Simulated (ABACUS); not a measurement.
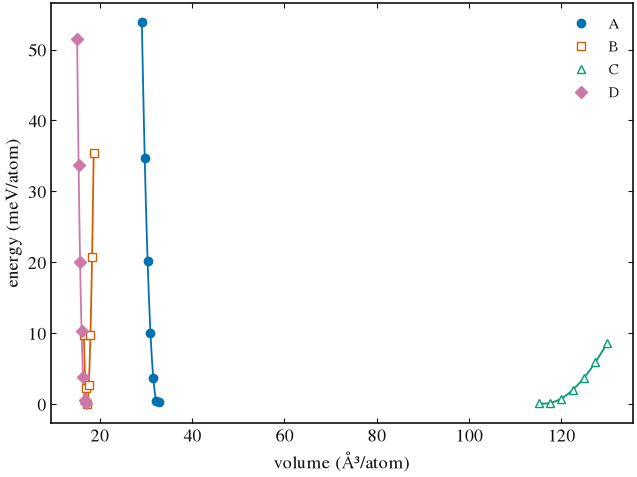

The figure shows the energy against volume, with one curve for each element, for Al, Cs, Pb and Ti (all in space group Im-3m (No. 229)). The labels are replaced by letters.

Computed with ABACUS 3.10.1: DFT in plane waves or numerical atomic orbitals with pseudopotentials, no spin polarisation; energies at scaled volumes of the given cell, shape and fractions fixed, counted from the fit's minimum, third-order Birch-Murnaghan fit. Level: PBE.

- occupations: Fermi–Dirac
- smearing width: 0.05 eV
- potentials: PseudoDojo NC SR 0.4.1 PBE standard
- wave cutoff: 1361 eV
- density cutoff: 5442 eV

**Which letter stands for which compound?**

A: Pb; B: Ti; C: Cs; D: Al.

Limits of the calculation: home made orbitals; spin-orbit coupling left out, heavy elements (Pb).

Timing: 32 timed runs behind this (PBE equation of state) took 2.5 to 50 s of wall time each (median 3.3 s), on 4 MPI ranks of AMD EPYC 7B13 (Zen 3) or Intel Xeon at 2.6 GHz (Ice Lake). The hosts were shared, so the times are rough.
